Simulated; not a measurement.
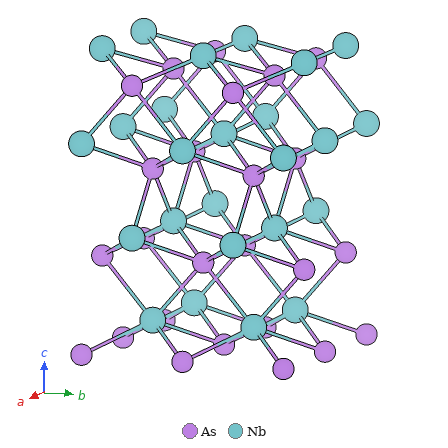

System: CH on a slab of content NbAs. The picture shows the clean slab (repeated in the plane, vacuum cut away).

Structure:
```
CELL_PARAMETERS angstrom
3.43930 0.00000 0.00000
0.00000 3.43930 0.00000
0.00000 0.00000 26.63950
ATOMIC_POSITIONS crystal
As 0.00000 0.00000 0.31908
Nb 0.50000 0.50000 0.35454
As 0.50000 0.00000 0.42787
Nb 0.00000 0.50000 0.46333
As 0.50000 0.50000 0.53643
Nb 0.00000 0.00000 0.57229
As 0.00000 0.50000 0.64626
Nb 0.50000 0.00000 0.67624
```

One of the inputs:
```
crystal:
  lattice:
    - [3.4393064291, 0.0, 0.0]
    - [0.0, 3.4393064291, 0.0]
    - [0.0, 0.0, 29.7395033753]
  atoms:
    - { symbol: As, position: [0.0, 0.0, 0.2858151292] }
    - { symbol: Nb, position: [0.5, 0.5, 0.3175806947] }
    - { symbol: As, position: [0.5, 0.0, 0.3832703683] }
    - { symbol: Nb, position: [0.0, 0.5, 0.4150359337] }
    - { symbol: As, position: [0.5, 0.5, 0.4805093496] }
    - { symbol: Nb, position: [0.0, 0.0, 0.5126321772] }
    - { symbol: As, position: [0.0, 0.5, 0.5788940947] }
    - { symbol: Nb, position: [0.5, 0.0, 0.6057509371] }
    - { symbol: C, position: [0.5, 0.0, 0.6864516794] }
    - { symbol: H, position: [0.5, 0.0, 0.7234395197] }
basis:
  ecutwfc: 420
kpoints:
  mp_grid: { grid: [8, 8, 1] }
hamiltonian:
  xc: pbesol
scf:
  occupations: { method: gaussian, width: 0.1 }
output:
  forces: true
  eigenvalues: true
  write_density: true
  write_potential: true
  elf: true
  volumetric_format: npy
relax:
  adjacent_minimum: "off"
  f_tol: 0.03
  max_steps: 70
  constraints: [{ sites: [0, 1, 2, 3] }]
efield:
  axis: 3
  dipole_correction: true
  ramp_width: 0.04
```

Run as:
```bash
dft run input.yaml --threads 2 --pin off --max-ram 5120MiB --backend cpu --events-out ev --progress --plain --runs-dir out
```

How it was computed, with an electronic-structure code: adsorption at several starting sites on a slab cut from the named crystal, one adsorbate a surface cell, the lower planes held, the adsorption energy counts from the clean slab and the free, spin-polarised adsorbate, negative where bound, plane waves with PAW datasets, Γ-centred k mesh. Level: PBEsol, no spin polarisation.

```tsv
setting	value
crystal formula	NbAs
crystal space group number	109
Miller index h	0
Miller index k	0
Miller index l	1
top plane	Nb
bottom plane	As
planes	8
surface cell	(1, 1)
slab thickness as cut	9.64 Å
vacuum	17 Å
surface area	11.83 Å²
wave cutoff	420 eV
k mesh	8×8×1
occupations	Gaussian
smearing width	0.1 eV
boundary	dipole corrected
adsorbate	CH
```

Sites are named by a rule of distances and placed in fractions of the cell vectors a and b; the slab's top layers relax too; key: 1 = top site at (0.50, 0.00); 2 = hollow site at (0.50, 0.50).

Describe the result: the adsorption energy of each starting site.

Among these starts the lowest is no. 2, at −6.046 eV; no. 1 is 0.535 eV higher.

```json
{"starting site": "no. 1", "adsorption energy (eV)": "-5.511", "height over highest slab atom (Å)": "1.866", "dipole change (e Å)": "-0.033"}
{"starting site": "no. 2", "adsorption energy (eV)": "-6.046", "height over highest slab atom (Å)": "1.154", "dipole change (e Å)": "-0.020"}
```

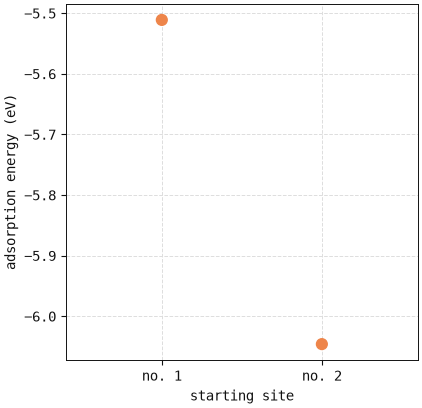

Limits of the calculation: xc potential rough in thin density.

Cost: 3 timed runs behind this (PBEsol relaxation; inputs of 8 to 10 atoms) took 1.7 to 5.1 min of wall time each, on 2 threads of Arm Neoverse V2 or Intel Xeon Platinum 8259CL (Skylake/Cascade Lake). The hosts were shared with other jobs. The program was a development build.
